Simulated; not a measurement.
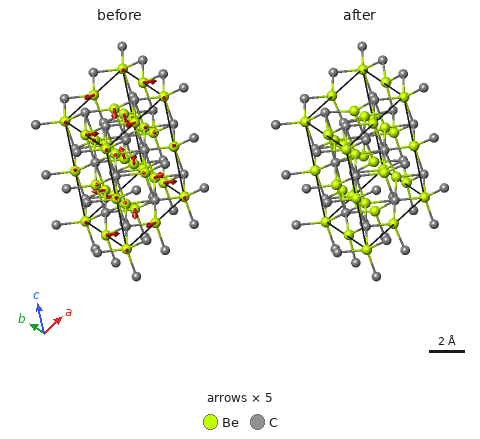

The structure of a defect cell of composition Be16C7 (cell charge +4) before (left) and after (right) a relaxation, at one scale. The red arrows give the displacements, magnified 5 times.

The picture is a ball-and-stick view of the cell of the calculation (origin shifted), seen from a free direction.

Case: C vacancy, atoms relaxed.

All numbers below come from an electronic-structure code, DFT PBE, scalar-relativistic, plane waves, PAW. (plane-wave cutoff 420 eV; k-point mesh 4 × 4 × 4; occupations gaussian; smearing width 0.05 eV; no spin polarisation; atoms relaxed in a fixed cell; force threshold 0.02 eV/Å; at most 50 steps)

### What changed between the two?

The largest moves, 0.18 Å, are those of Be atoms. C stays in place. The cell stays as it was. Near-neighbour distances that change, for instance: Be–C 1.874 → 1.822 Å, Be–C 1.874 → 1.891 Å. Bond angles that change, for instance: C–Be–C 109.5° → 114.2°. The energy falls by 0.889 eV per cell of the calculation in 5 accepted moves (7 points after the start). The largest force component goes from 0.95 to 0.014 eV/Å. The line search rejected the trial step at point 3 of the run, counted from 0. 1 step only repeated the SCF at the same geometry.

Limits of the set-up: the periodic images lie only 6.1 Å apart, so the values are limited by the cell's size; the cell is charged, on a uniform background, and energies carry no finite-size correction.

The PBE relaxation behind this (23 atoms in its input) needed 14 s on 4 threads of Arm Neoverse V1, with a peak memory of 0.59 GiB. Command: `dft run input.yaml --threads 4 --pin off --max-ram 9216MiB --backend cpu --events-out ev --progress --plain --runs-dir out`. The host was shared with other jobs. The program was a development build.
